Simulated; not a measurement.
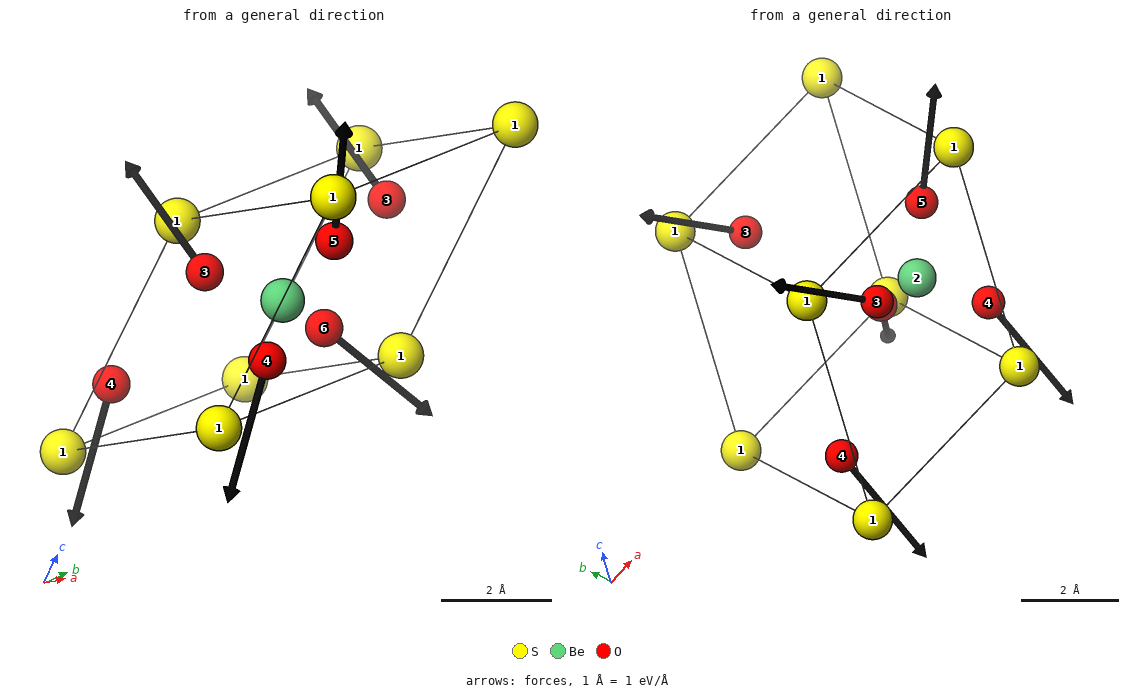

Spheres-only drawing of the structure, looking from two general directions. The parallelepiped is the simulation cell. The arrows are the computed forces on the atoms.

System: BeSO4. The numbers come from an electronic-structure code, DFT, PAW plane waves, PBEsol, using a cutoff energy of 420 eV, a 7×7×7 grid in reciprocal space, Fermi-Dirac smearing of 0.1 eV, no spin polarisation.

**Is the structure at rest?**

No. The atoms still feel forces of up to about 2.4 eV/Å, far above a usual threshold of 0.01 to 0.03 eV/Å.

**Which atom carries the strongest force?**

All O atoms, about 2.4 eV/Å.

The picture shows a structure as deposited in the Crystallography Open Database, scaled to 104.0 % of the listed volume; the geometry isn't optimised. It was run through an electronic-structure code as a DFT input.

The run behind this (6 atoms in its input) took 62 s on one thread (processor not recorded). The program was a development build.
